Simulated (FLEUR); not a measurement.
System: wurtzite CdTe, space group P6_3mc, 4 atoms in the cell.

```cif
data_structure
_symmetry_space_group_name_H-M 'P6_3mc'
_symmetry_Int_Tables_number 186
_cell_length_a 4.6333
_cell_length_b 4.6333
_cell_length_c 7.6024
_cell_angle_alpha 90.000
_cell_angle_beta 90.000
_cell_angle_gamma 120.000
_cell_volume 141.34
loop_
_atom_site_label
_atom_site_type_symbol
_atom_site_symmetry_multiplicity
_atom_site_Wyckoff_symbol
_atom_site_fract_x
_atom_site_fract_y
_atom_site_fract_z
_atom_site_occupancy
Te1 Te 2 b 0.66667 0.33333 0.87464 1
Cd1 Cd 2 b 0.66667 0.33333 0.50036 1
```

Level of theory: LDA, all-electron, no spin polarisation, no spin-orbit coupling, 7×7×4 k mesh, Fermi-Dirac smearing of 0.05 eV; code FLEUR.

Predict the main features of the band structure. The path is Γ–M–K–Γ–A–L–H–A|L–M|K–H.

The material is gapped. The gap along this path is 0.43 eV and direct: both edges lie at Γ. Two bands meet at the valence-band top at Γ: it is doubly degenerate (spin aside). The next level lies only 0.07 eV lower. The top valence band spans 1.7 eV and the lowest conduction band 3.1 eV. The direct gaps are 0.43 eV at Γ, 4.97 eV at K and 2.20 eV at A.

Spin-orbit coupling is left out, which matters for Te. LDA, GGA and most meta-GGA functionals understate gaps. The usual form of CdTe is zincblende.

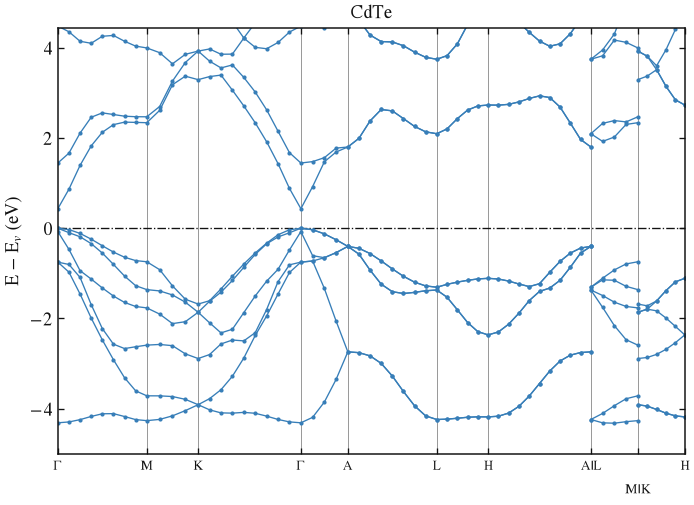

Band structure. Energies are counted from the top of the valence band.

Run time: the LDA band structure behind this (4 atoms in its input) needed 3.6 min of wall time on 4 MPI ranks of Intel Xeon Platinum 8259CL (Skylake/Cascade Lake). Command: `inpgen -f crystal.txt -profile fastHighL; mpirun -n 4 fleur_MPI -pe_per_kpt 1; mpirun -n 4 fleur_MPI -pe_per_kpt 1 (bands)`. The host was shared with other jobs, which can slow a run.
